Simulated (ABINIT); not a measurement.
# NiPt (P4/mmm) in ABINIT: a series of runs

Runs on NiPt. Level: LDA. Tasks: relaxation of cell and atoms, single point.

Program: ABINIT 10.8.3 (patched build). These are calculated values, not measurements. Logs are shortened: lines on timing, memory, paths and dates and some standing lists are left out, and cuts for length are marked. The log counts tension as positive stress, the text compression.

## 1. The crystal as given

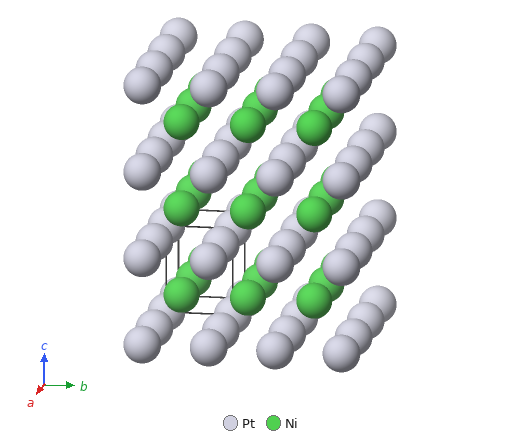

The structure, seen slightly off an axis (platinum light grey, nickel green).

The cell comes from a database or a generator and needn't be the stable form of this composition.

## 2. Relaxation of cell and atoms, LDA, collinear spin, ferromagnetic start

Input file run.abi:

```
# Pseudopotentials
pp_dirpath "./"
pseudos "Pt.upf, Ni.upf"

# Structure
acell 3*1.0 Angstrom
rprim
     2.7099397941     0.0000000000     0.0000000000
     0.0000000000     2.7099397941     0.0000000000
     0.0000000000     0.0000000000     3.5783200000
ntypat 2
znucl 78 28
natom 2
typat 1 2
chkprim 0
chksymtnons 0
tolsym 1.0e-6
xred
            0.0            0.0            0.0
            1/2            1/2            1/2

# Plane-wave basis
ecut 49.0
ecutsm 0.5

# k points
kptopt 1
ngkpt 8 8 6
nshiftk 1
shiftk 0.0 0.0 0.0

# Exchange and correlation
ixc 7

# Bands and occupations
nband 23
occopt 3
tsmear 0.00183747

# Spin
nsppol 2
spinat
     0.0000000000     0.0000000000     0.0000000000
     0.0000000000     0.0000000000     1.0000000000

# SCF cycle
nstep 80
tolvrs 1.0e-12

# Output
iomode 3
prteig 0
prtebands 0
prtwf 0
prtden 0

# Relaxation
ionmov 2
optcell 2
ntime 50
tolmxf 2.0e-5
dilatmx 1.08
```

Potentials or basis: PseudoDojo NC SR LDA v0.4.1 standard.

Started as:

```sh
$ mpirun --bind-to none -np 4 abinit run.abi > log 2>&1
```

run.abo:

```text
.Version 10.8.3 of ABINIT
 Symmetries : space group P4/m m m (#123); Bravais tP (primitive tetrag.)
================================================================================
 Values of the parameters that define the memory need of the present run
     intxc =       0    ionmov =       2      iscf =       7    lmnmax =       8
     lnmax =       8     mgfft =      48  mpssoang =       4    mqgrid =    3001
     natom =       2  nloc_mem =       1    nspden =       2   nspinor =       1
    nsppol =       2      nsym =      16    n1xccc =    2501    ntypat =       2
    occopt =       3   xclevel =       1
       mpw =        3687          nfft =       62208          nkpt =          60
================================================================================
================================================================================

--------------------------------------------------------------------------------
------------- Echo of variables that govern the present computation ------------
--------------------------------------------------------------------------------
 -outvars: echo values of preprocessed input variables --------
            acell      1.8897261259E+00  1.8897261259E+00  1.8897261259E+00 Bohr
              amu      1.95080000E+02  5.86900000E+01
          chkprim           0
      chksymtnons           0
          dilatmx      1.08000000E+00
             ecut      4.90000000E+01 Hartree
           ecutsm      5.00000000E-01 Hartree
           ionmov           2
                       outvar_i_n : Printing only first  50 k-points.
              ixc           7
                       outvar_i_n : Printing only first  50 k-points.
         kptrlatt        8    0    0      0    8    0      0    0    6
          kptrlen      4.05722687E+01
            natom           2
            nband          23
            ngfft          36      36      48
             nkpt          60
           nspden           2
           nsppol           2
            nstep          80
             nsym          16
            ntime          50
           ntypat           2
                       prtocc : prtvol=0, do not print more k-points.
                       1.000000  1.000000  1.000000  1.000000  1.000000  1.000000
                       1.000000  1.000000  1.000000  1.000000  1.000000  1.000000
                       1.000000  1.000000  1.000000  1.000000  1.000000  1.000000
                       0.000000  0.000000  0.000000  0.000000  0.000000
                       1.000000  1.000000  1.000000  1.000000  1.000000  1.000000
                       1.000000  1.000000  1.000000  1.000000  1.000000  1.000000
                       1.000000  1.000000  1.000000  1.000000  1.000000  1.000000
                       0.000000  0.000000  0.000000  0.000000  0.000000
                       1.000000  1.000000  1.000000  1.000000  1.000000  1.000000
                       1.000000  1.000000  1.000000  1.000000  1.000000  1.000000
                       1.000000  1.000000  1.000000  1.000000  1.000000  1.000000
                       0.000000  0.000000  0.000000  0.000000  0.000000
                       1.000000  1.000000  1.000000  1.000000  1.000000  1.000000
                       1.000000  1.000000  1.000000  1.000000  1.000000  1.000000
                       1.000000  1.000000  1.000000  1.000000  1.000000  1.000000
                       0.000000  0.000000  0.000000  0.000000  0.000000
                       1.000000  1.000000  1.000000  1.000000  1.000000  1.000000
[... 168 lines left out ...]
                       1.000000  1.000000  1.000000  1.000000  1.000000  1.000000
                       1.000000  1.000000  1.000000  1.000000  1.000000  1.000000
                       0.000000  0.000000  0.000000  0.000000  0.000000
                       1.000000  1.000000  1.000000  1.000000  1.000000  1.000000
                       1.000000  1.000000  1.000000  1.000000  1.000000  1.000000
                       1.000000  1.000000  1.000000  1.000000  1.000000  1.000000
                       0.000000  0.000000  0.000000  0.000000  0.000000
                       1.000000  1.000000  1.000000  1.000000  1.000000  1.000000
                       1.000000  1.000000  1.000000  1.000000  1.000000  1.000000
                       1.000000  1.000000  1.000000  1.000000  1.000000  1.000000
                       0.000000  0.000000  0.000000  0.000000  0.000000
                       1.000000  1.000000  1.000000  1.000000  1.000000  1.000000
                       1.000000  1.000000  1.000000  1.000000  1.000000  1.000000
                       1.000000  1.000000  1.000000  1.000000  1.000000  1.000000
                       0.000000  0.000000  0.000000  0.000000  0.000000
                       prtocc : prtvol=0, do not print more k-points.
           occopt           3
          optcell           2
           prtden           0
        prtebands           0
           prteig           0
            prtwf           0
            rprim      2.7099397941E+00  0.0000000000E+00  0.0000000000E+00
                       0.0000000000E+00  2.7099397941E+00  0.0000000000E+00
                       0.0000000000E+00  0.0000000000E+00  3.5783200000E+00
[... 44 lines left out ...]
         ecut(hartree)=     57.154   => boxcut(ratio)=   2.06565

--- Pseudopotential description ------------------------------------------------
- pspini: atom type   1  psp file is ./Pt.upf
  78.00000  18.00000  180309                  znucl, zion, pspdat
12 -1012 3 -1 1340                            pspcod,pspxc,lmax,lloc,mmax
     nproj     2     2     2     2

- pspini: atom type   2  psp file is ./Ni.upf
  28.00000  18.00000  201201                  znucl, zion, pspdat
12 -1012 2 -1 1340                            pspcod,pspxc,lmax,lloc,mmax
     nproj     2     2     2     0

   1.66354185E+03                                ecore*ucvol(ha*bohr**3)
--------------------------------------------------------------------------------

================================================================================

=== [ionmov= 2] Broyden-Fletcher-Goldfarb-Shanno method (forces)
================================================================================

--- Iteration: ( 1/50) Internal Cycle: (1/1)
--------------------------------------------------------------------------------

---SELF-CONSISTENT-FIELD CONVERGENCE--------------------------------------------
[... 968 lines left out ...]
 Difference of energy with previous step (new-old):
           Absolute (Ha)=-1.60526E-09
           Relative     =-5.38026E-12

 At Broyd/MD step   9, gradients are converged :
  max grad (force/stress) = 2.9295E-06 < tolmxf= 2.0000E-05 ha/bohr (free atoms)

================================================================================

 ----iterations are completed or convergence reached----

 Mean square residual over all n,k,spin=   22.551E-08; max=  41.568E-05
 reduced coordinates (array xred) for    2 atoms
       0.000000000000      0.000000000000      0.000000000000
       0.500000000000      0.500000000000      0.500000000000
 rms dE/dt=  0.0000E+00; max dE/dt=  0.0000E+00; dE/dt below (all hartree)
    1       0.000000000000      0.000000000000      0.000000000000
    2       0.000000000000      0.000000000000      0.000000000000

 cartesian coordinates (angstrom) at end:
    1      0.00000000000000     0.00000000000000     0.00000000000000
    2      1.33824608141760     1.33824608141760     1.73226291524911

 cartesian forces (hartree/bohr) at end:
    1     -0.00000000000000    -0.00000000000000    -0.00000000000000
    2     -0.00000000000000    -0.00000000000000    -0.00000000000000
 frms,max,avg= 0.0000000E+00 0.0000000E+00   0.000E+00  0.000E+00  0.000E+00 h/b

 cartesian forces (eV/Angstrom) at end:
    1     -0.00000000000000    -0.00000000000000    -0.00000000000000
    2     -0.00000000000000    -0.00000000000000    -0.00000000000000
 frms,max,avg= 0.0000000E+00 0.0000000E+00   0.000E+00  0.000E+00  0.000E+00 e/A
 length scales=  5.057837165897  5.057837165897  6.547004975775 bohr
              =  2.676492162835  2.676492162835  3.464525830498 angstroms
 Fermi (or HOMO) energy (hartree) =   0.54263   Average Vxc (hartree)=  -0.55086
 Magnetization (Bohr magneton)=  2.31190936E-06
 Total spin up =  1.79999988E+01   Total spin down =  1.80000012E+01
 Eigenvalues (hartree) for nkpt=  60  k points, SPIN UP:
 kpt#   1, nband= 23, wtk=  0.00260, kpt=  0.0000  0.0000  0.0000 (reduced coord)
  -3.21498   -3.09167   -1.77724   -1.77304   -1.77304   -1.40163   -1.39729   -1.39729
   0.16887    0.30632    0.30818    0.42881    0.42881    0.47314    0.48609    0.51583
   0.54673    0.55507    0.55507    0.66769    0.97471    0.97471    0.98503
      occupation numbers for kpt#   1
   1.00000    1.00000    1.00000    1.00000    1.00000    1.00000    1.00000    1.00000
   1.00000    1.00000    1.00000    1.00000    1.00000    1.00000    1.00000    1.00000
   0.09670    0.00115    0.00115    0.00000    0.00000    0.00000    0.00000
 prteigrs : prtvol=0 or 1, do not print more k-points.

 Eigenvalues (hartree) for nkpt=  60  k points, SPIN DOWN:
 kpt#   1, nband= 23, wtk=  0.00260, kpt=  0.0000  0.0000  0.0000 (reduced coord)
  -3.21498   -3.09167   -1.77724   -1.77304   -1.77304   -1.40163   -1.39729   -1.39729
   0.16887    0.30632    0.30818    0.42881    0.42881    0.47314    0.48609    0.51583
   0.54673    0.55507    0.55507    0.66769    0.97471    0.97471    0.98503
      occupation numbers for kpt#   1
   1.00000    1.00000    1.00000    1.00000    1.00000    1.00000    1.00000    1.00000
   1.00000    1.00000    1.00000    1.00000    1.00000    1.00000    1.00000    1.00000
   0.09670    0.00115    0.00115    0.00000    0.00000    0.00000    0.00000
 prteigrs : prtvol=0 or 1, do not print more k-points.

--- !EnergyTerms
iteration_state     : {dtset: 1, itime: 9, icycle: 1, }
comment             : Components of total free energy in Hartree
kinetic             :  1.16232092122409E+02
hartree             :  6.56321319592455E+01
xc                  : -4.48693371802652E+01
Ewald energy        : -2.13882928844972E+02
psp_core            :  9.93256400548412E+00
local_psp           : -2.12464666660051E+02
non_local_psp       : -1.89392723130906E+01
internal            : -2.98359416911240E+02
'-kT*entropy'       : -1.10639997958021E-03
total_energy        : -2.98360523311220E+02
total_energy_eV     : -8.11880344037462E+03
band_energy         : -2.30853787067978E+01
...

 Cartesian components of stress tensor (hartree/bohr^3)
  sigma(1 1)=  2.92954895E-08  sigma(3 2)=  0.00000000E+00
  sigma(2 2)=  2.92954895E-08  sigma(3 1)=  0.00000000E+00
  sigma(3 3)= -5.49693853E-09  sigma(2 1)=  0.00000000E+00

-Cartesian components of stress tensor (GPa)         [Pressure= -5.2069E-04 GPa]
- sigma(1 1)=  8.61903057E-04  sigma(3 2)=  0.00000000E+00
- sigma(2 2)=  8.61903058E-04  sigma(3 1)=  0.00000000E+00
- sigma(3 3)= -1.61725515E-04  sigma(2 1)=  0.00000000E+00

== END DATASET(S) ==============================================================
================================================================================

 -outvars: echo values of variables after computation  --------
            acell      5.0578371659E+00  5.0578371659E+00  6.5470049758E+00 Bohr
           etotal     -2.9836052331E+02
            fcart     -0.0000000000E+00 -0.0000000000E+00 -0.0000000000E+00
                      -0.0000000000E+00 -0.0000000000E+00 -0.0000000000E+00
           strten      2.9295489458E-08  2.9295489486E-08 -5.4969385294E-09
                       0.0000000000E+00  0.0000000000E+00  0.0000000000E+00
           xangst      0.0000000000E+00  0.0000000000E+00  0.0000000000E+00
                       1.3382460814E+00  1.3382460814E+00  1.7322629152E+00
             xred      0.0000000000E+00  0.0000000000E+00  0.0000000000E+00
                       5.0000000000E-01  5.0000000000E-01  5.0000000000E-01
 Calculation completed.
```

Wall time 22 min (4 MPI ranks of Intel Xeon Platinum 8259CL at 2.50GHz (Skylake/Cascade Lake), shared host); peak memory 0.48 GiB.

Results:

```yaml
Free_energy: -8118.8034 eV
Relaxed_volume: 12.41 Å³/atom
Relaxed_cell: a = 2.676 Å, b = 2.676 Å, c = 3.465 Å, α = 90.00°, β = 90.00°, γ = 90.00°
Space_group_after_relaxing_to_0.05_Å: P4/mmm (No. 123)
Energy_gained_by_relaxing: 26.7 meV/atom
Ionic_steps: 9
Pressure_after_relaxing: 0.0 GPa
Band_gap_on_the_k_mesh: none (metal or under the smearing width)
Net_moment: 0.00 μB per cell
```

The path:
| step | energy change (eV) | largest force (eV/Å) | pressure (GPa) | volume (Å³) |
| --- | --- | --- | --- | --- |
| 1 | 0.0000 | 0.0000 | -12.09 | 26.28 |
| 2 | -0.0425 | 0.0000 | -5.08 | 25.32 |
| 3 | -0.0500 | 0.0000 | 2.22 | 24.65 |
| 4 | -0.0517 | 0.0000 | 0.18 | 24.82 |
| 5 | -0.0523 | 0.0000 | -0.23 | 24.85 |
| 6 | -0.0533 | 0.0000 | -0.40 | 24.86 |
| 7 | -0.0533 | 0.0000 | -0.13 | 24.83 |
| 8 | -0.0533 | 0.0000 | -0.01 | 24.82 |
| 9 | -0.0533 | 0.0000 | 0.00 | 24.82 |

Final structure:
```xyz
2
Lattice="2.6765 0.0000 0.0000 0.0000 2.6765 0.0000 0.0000 0.0000 3.4645" Properties=species:S:1:pos:R:3 pbc="T T T"
Pt    0.0000    0.0000    0.0000
Ni    1.3382    1.3382    1.7323
```

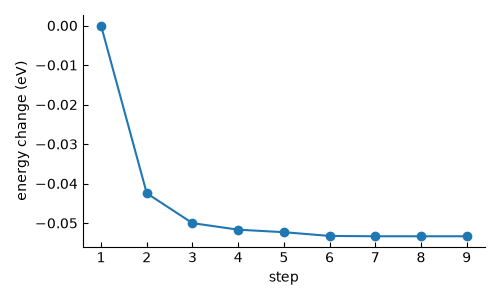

Energy along the run.

Caveat: small starting moments can end in a higher magnetic state in this program. The run has no spin-orbit coupling, so splittings on Pt are missing.

## 3. Single point, LDA, collinear spin, ferromagnetic start (cell relaxed)

Input file run.abi:

```
# Pseudopotentials
pp_dirpath "./"
pseudos "Pt.upf, Ni.upf"

# Structure
acell 3*1.0 Angstrom
rprim
     2.6764921600     0.0000000000     0.0000000000
     0.0000000000     2.6764921600     0.0000000000
     0.0000000000     0.0000000000     3.4645258300
ntypat 2
znucl 78 28
natom 2
typat 1 2
xred
     0.0000000000     0.0000000000     0.0000000000
     0.5000000000     0.5000000000     0.5000000000
chkprim 0
chksymtnons 0
tolsym 1.0e-6

# Plane-wave basis
ecut 49.0

# k points
kptopt 1
ngkpt 8 8 6
nshiftk 1
shiftk 0.0 0.0 0.0

# Exchange and correlation
ixc 7

# Bands and occupations
nband 23
occopt 3
tsmear 0.05 eV

# Spin
nsppol 2
spinat
     0.0000000000     0.0000000000     0.0000000000
     0.0000000000     0.0000000000     1.0000000000

# SCF cycle
nstep 100
tolvrs 1.0e-10

# Output
iomode 3
prtwf 0
prtden 0
prteig 0
prtebands 0
```

Potentials or basis: PseudoDojo NC SR LDA v0.4.1 standard.

Started as:

```sh
$ mpirun --bind-to none -np 4 abinit run.abi > log 2>&1
```

run.abo:

```text
.Version 10.8.3 of ABINIT
 Symmetries : space group P4/m m m (#123); Bravais tP (primitive tetrag.)
================================================================================
 Values of the parameters that define the memory need of the present run
     intxc =       0    ionmov =       0      iscf =       7    lmnmax =       8
     lnmax =       8     mgfft =      45  mpssoang =       4    mqgrid =    3001
     natom =       2  nloc_mem =       1    nspden =       2   nspinor =       1
    nsppol =       2      nsym =      16    n1xccc =    2501    ntypat =       2
    occopt =       3   xclevel =       1
       mpw =        2784          nfft =       46080          nkpt =          60
================================================================================
================================================================================

--------------------------------------------------------------------------------
------------- Echo of variables that govern the present computation ------------
--------------------------------------------------------------------------------
 -outvars: echo values of preprocessed input variables --------
            acell      1.8897261259E+00  1.8897261259E+00  1.8897261259E+00 Bohr
              amu      1.95080000E+02  5.86900000E+01
          chkprim           0
      chksymtnons           0
             ecut      4.90000000E+01 Hartree
                       outvar_i_n : Printing only first  50 k-points.
              ixc           7
                       outvar_i_n : Printing only first  50 k-points.
         kptrlatt        8    0    0      0    8    0      0    0    6
          kptrlen      3.92820298E+01
            natom           2
[... 410 lines left out ...]
xc                  : -4.48696964231577E+01
Ewald energy        : -2.13882929006444E+02
psp_core            :  9.93256402795549E+00
local_psp           : -2.12464571796470E+02
non_local_psp       : -1.89393824460595E+01
internal            : -2.98359437910996E+02
'-kT*entropy'       : -1.09086004593107E-03
total_energy        : -2.98360528771041E+02
total_energy_eV     : -8.11880358894394E+03
band_energy         : -2.30861666750597E+01
...

 Cartesian components of stress tensor (hartree/bohr^3)
  sigma(1 1)= -4.05452669E-07  sigma(3 2)=  0.00000000E+00
  sigma(2 2)= -4.05452670E-07  sigma(3 1)=  0.00000000E+00
  sigma(3 3)= -5.08203094E-06  sigma(2 1)=  0.00000000E+00

-Cartesian components of stress tensor (GPa)         [Pressure=  5.7792E-02 GPa]
- sigma(1 1)= -1.19288294E-02  sigma(3 2)=  0.00000000E+00
- sigma(2 2)= -1.19288294E-02  sigma(3 1)=  0.00000000E+00
- sigma(3 3)= -1.49518512E-01  sigma(2 1)=  0.00000000E+00

== END DATASET(S) ==============================================================
================================================================================

 -outvars: echo values of variables after computation  --------
            acell      1.8897261259E+00  1.8897261259E+00  1.8897261259E+00 Bohr
           etotal     -2.9836052877E+02
            fcart     -0.0000000000E+00 -0.0000000000E+00 -0.0000000000E+00
                      -0.0000000000E+00 -0.0000000000E+00 -0.0000000000E+00
            rprim      2.6764921600E+00  0.0000000000E+00  0.0000000000E+00
                       0.0000000000E+00  2.6764921600E+00  0.0000000000E+00
                       0.0000000000E+00  0.0000000000E+00  3.4645258300E+00
           strten     -4.0545266947E-07 -4.0545266950E-07 -5.0820309405E-06
                       0.0000000000E+00  0.0000000000E+00  0.0000000000E+00
           xangst      0.0000000000E+00  0.0000000000E+00  0.0000000000E+00
                       1.3382460800E+00  1.3382460800E+00  1.7322629150E+00
             xred      0.0000000000E+00  0.0000000000E+00  0.0000000000E+00
                       5.0000000000E-01  5.0000000000E-01  5.0000000000E-01
 Calculation completed.
```

Wall time 2.9 min (4 MPI ranks of Intel Xeon Platinum 8259CL at 2.50GHz (Skylake/Cascade Lake), shared host); peak memory 0.36 GiB.

What came out:

```
Free energy                                           : -8118.8036 eV
Pressure                                              : 0.1 GPa
Band gap on the k mesh                                : none (metal or under the smearing width)
Net moment                                            : 0.22 μB per cell
Site moments                                          : Pt +0.07; Ni +0.16 μB
Valence electrons inside the program's atomic spheres : Pt 14.51; Ni 16.38
```

Stress tensor (GPa, compression positive):
```
0.01 0.00 0.00
0.00 0.01 0.00
0.00 0.00 0.15
```

Caveat: small starting moments can end in a higher magnetic state in this program. The run has no spin-orbit coupling, so splittings on Pt are missing.
